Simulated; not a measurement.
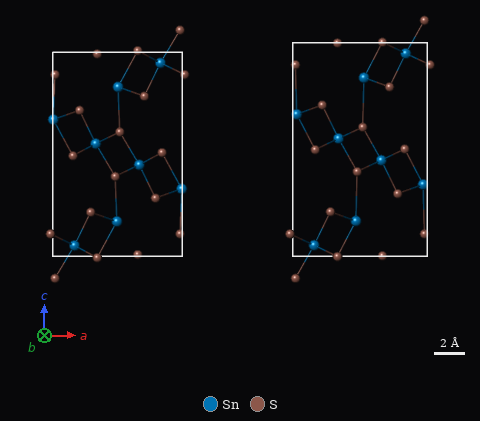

Two geometries of a crystal of Sn$_{2}$S$_{3}$ (built on the database structure type), drawn at one scale. One is the start of a relaxation, the other its converged end. The picture is a ball-and-stick view of the cell of the calculation, seen along the b axis.

All numbers below come from DFT, PBE-D3(BJ), plane waves, PAW. Settings: plane-wave cutoff 420 eV; k-point mesh 4 × 6 × 2; occupations fermi dirac; smearing width 0.02 eV; no spin polarisation; cell and atoms relaxed; force threshold 0.005 eV/Å.

> Which one is relaxed?

The left one is the relaxed one. The energy falls by 0.283 eV per cell of the calculation in 5 accepted moves (9 points after the start). The largest force component goes from 0.25 to 0.001 eV/Å. The pressure goes from −0.17 to 0.00 GPa. The line search rejected the trial steps at points 1, 5, 7 of the run, counted from 0. At 1 point the geometry stayed and the basis and grid were re-selected for the new cell (energy shift of 6.9 meV per cell of the calculation at most each time). The largest moves relative to the cell, 0.24 Å, are those of Sn atoms. Largest moves by element: Sn 0.24 Å, S 0.15 Å. Cell: a 9.118 → 8.785 Å (−3.7 %), b 3.763 → 3.787 Å (+0.6 %), c 14.474 → 13.815 Å (−4.5 %). Volume −7.5 %. Near-neighbour distances that change, for instance: S–Sn 3.352 → 3.056 Å, S–Sn 2.711 → 2.795 Å, S–Sn 2.631 → 2.674 Å, S–Sn 2.573 → 2.587 Å. The space group stays Pnma (No. 62). The run took 94 s on 1 × NVIDIA H100 80GB HBM3 with 2 threads of AMD EPYC 7R13 Processor (Zen 3), on a shared host, peak memory 1.4 GiB.
